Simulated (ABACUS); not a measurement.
# Electronic-structure run of Bi (part 2 of 2)

Bi (Im-3m, 1 atom in the cell); Kohn-Sham DFT of a periodic cell, PBE, unnamed-code NC PBE, no spin polarisation (ABACUS 3.10.1); cutoff 1360.57 eV, 8×8×8 k-mesh, fermi-dirac of 0.05 eV. The structure derives from a Materials Project entry.

Geometry of the input (Å; fractional positions):
```
1.9814  1.9814  1.9814
-1.9814  1.9814  1.9814
-1.9814  -1.9814  1.9814
Bi 0.0000  0.0000  0.0000
```

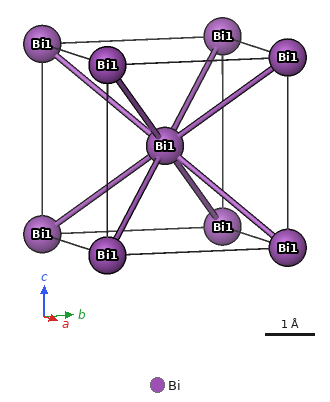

Figure 1. The input geometry (ball-and-stick view of the cell 2 times as large as that of the calculation, set on its symmetry axes, seen slightly off an axis; atoms are numbered from 1 in the order of the input).

### The program's output, continued
```
----------------------------------------------------------
 E_KohnSham     -188.1121854768      -2559.3975857177
 E_Harris       -188.1133810899      -2559.4138528679
 E_Fermi        0.8802760539         11.9767701465
----------------------------------------------------------

 LCAO ALGORITHM --------------- ION=   1  ELEC=   4--------------------------------

 Density error is 4.62185204542e-05
----------------------------------------------------------
     Energy           Rydberg                 eV
----------------------------------------------------------
 E_KohnSham     -188.1121855294      -2559.3975864329
 E_Harris       -188.1117798538      -2559.3920669330
 E_Fermi        0.8802343924         11.9762033125
----------------------------------------------------------

 LCAO ALGORITHM --------------- ION=   1  ELEC=   5--------------------------------

 Density error is 1.91080203055e-06
----------------------------------------------------------
     Energy           Rydberg                 eV
----------------------------------------------------------
 E_KohnSham     -188.1121855296      -2559.3975864358
 E_Harris       -188.1121786030      -2559.3974921941
 E_Fermi        0.8802454034         11.9763531246
----------------------------------------------------------

 LCAO ALGORITHM --------------- ION=   1  ELEC=   6--------------------------------

 Density error is 1.82349823754e-07
----------------------------------------------------------
     Energy           Rydberg                 eV
----------------------------------------------------------
 E_KohnSham     -188.1121855296      -2559.3975864360
 E_Harris       -188.1121787886      -2559.3974947202
 E_Fermi        0.8802456170         11.9763560306
----------------------------------------------------------

 LCAO ALGORITHM --------------- ION=   1  ELEC=   7--------------------------------

 Density error is 6.41837682408e-08
----------------------------------------------------------
     Energy           Rydberg                 eV
----------------------------------------------------------
 E_KohnSham     -188.1121855296      -2559.3975864360
 E_KS(sigma->0) -188.1119483402      -2559.3943593088
 E_Harris       -188.1121879895      -2559.3976199041
 E_band         -5.8555374177        -79.6686737336
 E_one_elec     -41.6906461912       -567.2303415018
 E_Hartree      30.9295742447        420.8184464420
 E_xc           -68.0092165449       -925.3128615268
 E_Ewald        -109.3414226595      -1487.6663755950
 E_entropy(-TS) -0.0004743788        -0.0064542543
 E_descf        0.0000000000         0.0000000000
 E_exx          0.0000000000         0.0000000000
 E_Fermi        0.8802457260         11.9763575143
----------------------------------------------------------

 charge density convergence is achieved
 final etot is -2559.3975864 eV
 EFERMI = 11.976357514 eV

 STATE ENERGY(eV) AND OCCUPATIONS    NSPIN == 1
 1/29 kpoint (Cartesian) = 0.0000 0.0000 0.0000 (886 pws)
       1       -11.1427     0.00390625
       2       -11.1427     0.00390625
       3       -11.1427     0.00390625
       4       -11.0189     0.00390625
       5       -11.0189     0.00390625
       6       -1.59984     0.00390625
       7        17.0673    2.35692e-47
       8        17.0673    2.35692e-47
       9        17.0673    2.35692e-47
      10        21.7134    1.03894e-87
      11        23.5988        0.00000
      12        23.5988        0.00000
      13        23.5988        0.00000
      14        24.8485        0.00000
      15        24.8485        0.00000
      16        27.8886        0.00000
      17        27.8886        0.00000
      18        27.8886        0.00000

 2/29 kpoint (Cartesian) = 0.0000 0.12500 0.12500 (882 pws)
       1       -11.1485      0.0468750
       2       -11.1329      0.0468750
       3       -11.1123      0.0468750
       4       -11.0255      0.0468750
       5       -11.0201      0.0468750
       6       -1.31619      0.0468750
       7        14.7273    5.97519e-26
       8        16.2750    2.15389e-39
       9        16.8193    4.03682e-44
      10        20.7525    2.76853e-78
      11        21.6224    7.69754e-86
      12        23.3744        0.00000
      13        23.6707        0.00000
      14        24.7924        0.00000
      15        24.9143        0.00000
      16        25.9598        0.00000
      17        29.0075        0.00000
      18        29.8617        0.00000

 3/29 kpoint (Cartesian) = 0.0000 0.25000 0.25000 (881 pws)
       1       -11.1625      0.0468750
       2       -11.1165      0.0468750
       3       -11.0381      0.0468750
       4       -11.0353      0.0468750
       5       -11.0228      0.0468750
       6      -0.492933      0.0468750
       7        11.2291      0.0468750
       8        14.9041    1.74046e-27
       9        16.2594    2.94207e-39
      10        19.0840    8.61187e-64
      11        20.3633    6.65267e-75
      12        23.1512        0.00000
      13        24.5401        0.00000
      14        27.3330        0.00000
      15        28.5075        0.00000
      16        28.5138        0.00000
      17        31.8403        0.00000
      18        33.5512        0.00000

 4/29 kpoint (Cartesian) = 0.0000 0.37500 0.37500 (889 pws)
       1       -11.1765      0.0468750
       2       -11.1164      0.0468750
       3       -11.0302      0.0468750
       4       -11.0254      0.0468750
       5       -10.9626      0.0468750
       6       0.692854      0.0468750
       7        8.29412      0.0468750
       8        13.8788    1.40266e-18
       9        15.8834    5.43030e-36
      10        18.2009    4.02718e-56
      11        19.6966    4.10716e-69
      12        24.5367        0.00000
      13        26.3046        0.00000
      14        30.1815        0.00000
      15        31.8250        0.00000
      16        31.9622        0.00000
      17        32.2989        0.00000
      18        33.0892        0.00000

 5/29 kpoint (Cartesian) = 0.0000 0.50000 0.50000 (882 pws)
       1       -11.1823      0.0234375
       2       -11.1211      0.0234375
       3       -11.0265      0.0234375
       4       -11.0237      0.0234375
       5       -10.9309      0.0234375
       6        1.43962      0.0234375
       7        6.96028      0.0234375
       8        13.5347    6.83173e-16
       9        15.8117    1.13905e-35
      10        17.9109    6.65246e-54
      11        19.4764    1.67875e-67
      12        27.3071        0.00000
      13        28.4857        0.00000
      14        29.6229        0.00000
      15        29.9763        0.00000
      16        32.6390        0.00000
      17        35.5944        0.00000
      18        35.9986        0.00000

 6/29 kpoint (Cartesian) = -0.12500 0.12500 0.25000 (888 pws)
       1       -11.1488      0.0937500
       2       -11.1280      0.0937500
       3       -11.0604      0.0937500
       4       -11.0347      0.0937500
       5       -11.0221      0.0937500
       6      -0.761692      0.0937500
       7        12.4169    1.39691e-05
       8        14.7845    3.80754e-26
       9        16.0111    8.44420e-37
      10        20.4452    2.58310e-75
      11        20.8476    8.26118e-79
      12        23.3569        0.00000
      13        23.9372        0.00000
      14        25.6265        0.00000
      15        28.0549        0.00000
      16        28.2073        0.00000
      17        30.8255        0.00000
      18        32.8954        0.00000

[... levels at 23 further k points ...]

 correction force for each atom along direction 1 is -5.06668e-14
 correction force for each atom along direction 2 is 9.36127e-15
 correction force for each atom along direction 3 is 2.20099e-14
------------------------------------------------------------------------------------------
 TOTAL-FORCE (eV/Angstrom)
------------------------------------------------------------------------------------------
                       Bi1         0.0000000000         0.0000000000         0.0000000000
------------------------------------------------------------------------------------------

----------------------------------------------------------------
 TOTAL-STRESS (KBAR)
----------------------------------------------------------------
       -11.2896626896         0.0000000000         0.0000000000
         0.0000000000       -11.2896626896        -0.0000000000
         0.0000000000         0.0000000000       -11.2896626896
----------------------------------------------------------------
 TOTAL-PRESSURE: -11.289663 KBAR

 --------------------------------------------
 !FINAL_ETOT_IS -2559.3975864359986190 eV
 --------------------------------------------
```

### Standard output
```
ABACUS v3.10.1

               Atomic-orbital Based Ab-initio Computation at UStc

%%%%%%%%%%%%%%%%%%%%%%%%%%%%%%%%%%%%%%%%%%%%%%%%%%%%%%%%%%%%%%%%%%%%%%%%%%%%%%%%%%%%%%%%%%%%%%%%%%%%%%%%%
 Warning: the number of valence electrons in pseudopotential > 5 for Bi: [Xe] 4f14 5d10 6s2 6p3
 Pseudopotentials with additional electrons can yield (more) accurate outcomes, but may be less efficient.
 If you're confident that your chosen pseudopotential is appropriate, you can safely ignore this warning.
%%%%%%%%%%%%%%%%%%%%%%%%%%%%%%%%%%%%%%%%%%%%%%%%%%%%%%%%%%%%%%%%%%%%%%%%%%%%%%%%%%%%%%%%%%%%%%%%%%%%%%%%%

 UNIFORM GRID DIM        : 45 * 45 * 45
 UNIFORM GRID DIM(BIG)   : 15 * 15 * 15
 ---------------------------------------------------------
 Self-consistent calculations for electrons
 ---------------------------------------------------------
 SPIN    KPOINTS         PROCESSORS  THREADS     NBASE
 1       29              4           4           34
 ---------------------------------------------------------
 Use Systematically Improvable Atomic bases
 ---------------------------------------------------------
 ELEMENT ORBITALS        NBASE       NATOM       XC
 Bi      3s3p3d1f-8au    34          1
 ---------------------------------------------------------
 Initial plane wave basis and FFT box
 ---------------------------------------------------------
 -------------------------------------------
 SELF-CONSISTENT :
 -------------------------------------------
 START CHARGE      : atomic
 ITER       ETOT/eV          EDIFF/eV         DRHO
 GE1     -2.55939424e+03   0.00000000e+00   1.5678e-02
 GE2     -2.55939753e+03  -3.28940191e-03   5.2819e-03
 GE3     -2.55939759e+03  -5.48073541e-05   8.2400e-04
 GE4     -2.55939759e+03  -7.15291590e-07   4.6219e-05
 GE5     -2.55939759e+03  -2.81244870e-09   1.9108e-06
 GE6     -2.55939759e+03  -2.13843549e-10   1.8235e-07
 GE7     -2.55939759e+03  -3.01623812e-11   6.4184e-08
----------------------------------------------------------------
 TOTAL-STRESS (KBAR)
----------------------------------------------------------------
       -11.2896626896         0.0000000000         0.0000000000
         0.0000000000       -11.2896626896        -0.0000000000
         0.0000000000         0.0000000000       -11.2896626896
----------------------------------------------------------------
 TOTAL-PRESSURE: -11.289663 KBAR
```

### File mulliken.txt
```
 0
CALCULATE THE MULLIkEN ANALYSIS FOR EACH ATOM
 Total charge:	15
Decomposed Mulliken populations
0                             Zeta of Bi              Spin 1
s                                      0              1.9560
s                                      1             -0.0350
s                                      2             -0.0606
SUM OVER M+Zeta                                       1.8604

pz                                     0              1.3002
px                                     0              0.8944
py                                     0              1.1265
SUM OVER M                                            3.3211
pz                                     1             -0.0470
px                                     1              0.0010
py                                     1             -0.0119
SUM OVER M                                           -0.0578
pz                                     2             -0.0331
px                                     2             -0.0030
py                                     2             -0.0118
SUM OVER M                                           -0.0479
SUM OVER M+Zeta                                       3.2155

dz^2                                   0              2.0003
dxz                                    0              1.9963
dyz                                    0              1.9962
dx^2-y^2                               0              1.9992
dxy                                    0              1.9982
SUM OVER M                                            9.9903
dz^2                                   1              0.0762
dxz                                    1             -0.0219
dyz                                    1              0.0126
dx^2-y^2                               1              0.0309
dxy                                    1             -0.0386
SUM OVER M                                            0.0591
dz^2                                   2             -0.0063
dxz                                    2             -0.0452
dyz                                    2             -0.0353
dx^2-y^2                               2             -0.0063
dxy                                    2             -0.0562
SUM OVER M                                           -0.1493
SUM OVER M+Zeta                                       9.9002

fz^3                                   0              0.0038
fxz^2                                  0              0.0018
fyz^2                                  0              0.0034
fzx^2-zy^2                             0              0.0037
fxyz                                   0              0.0047
fx^3-3*xy^2                            0              0.0034
f3yx^2-y^3                             0              0.0033
SUM OVER M                                            0.0240
SUM OVER M+Zeta                                       0.0240

SUM OVER M+Zeta+L                                    15.0000

Total Charge on atom:                 Bi             15.0000
```

Hardware used: 4 MPI ranks of Intel Xeon Platinum 8375C (Ice Lake). The host was shared with other jobs.
